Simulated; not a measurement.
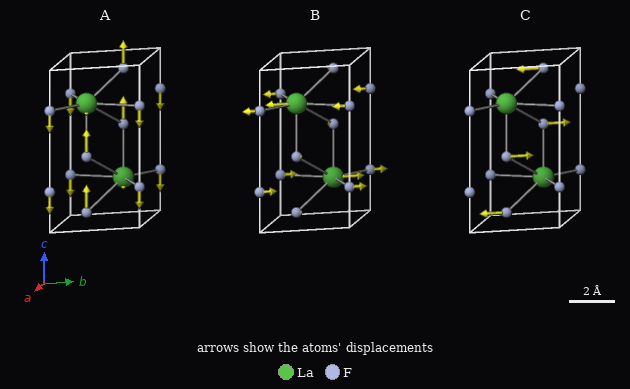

Modes of a crystal of LaF₃, space group P6₃/mmc (No. 194), at the zone centre (one member of each degenerate set). The yellow arrows are the displacements of the atoms (eigenvector over the root of the mass), of arbitrary overall length and sign. Style: ball-and-stick. Shown: the cell of the calculation, slightly off an axis.

Level of theory: DFT PBE, scalar-relativistic, plane waves, PAW.

Frequencies are those without the non-analytic (LO–TO) term.

### Which are infrared-active and which Raman-active?

A is A₂u, infrared-active by symmetry (216 cm⁻¹). B is E₂g, Raman-active by symmetry (59 cm⁻¹). C is E₂u, silent by symmetry (neither infrared- nor Raman-active) (126 cm⁻¹). The crystal has a centre of inversion, so no mode is both.

Run time: a run of the PBE phonon calculation behind this took 4.6 min on one thread of Intel Xeon 6975P-C (Granite Rapids), with a peak memory of 1.2 GiB. The host was shared, so the time is rough. The program was a development build.
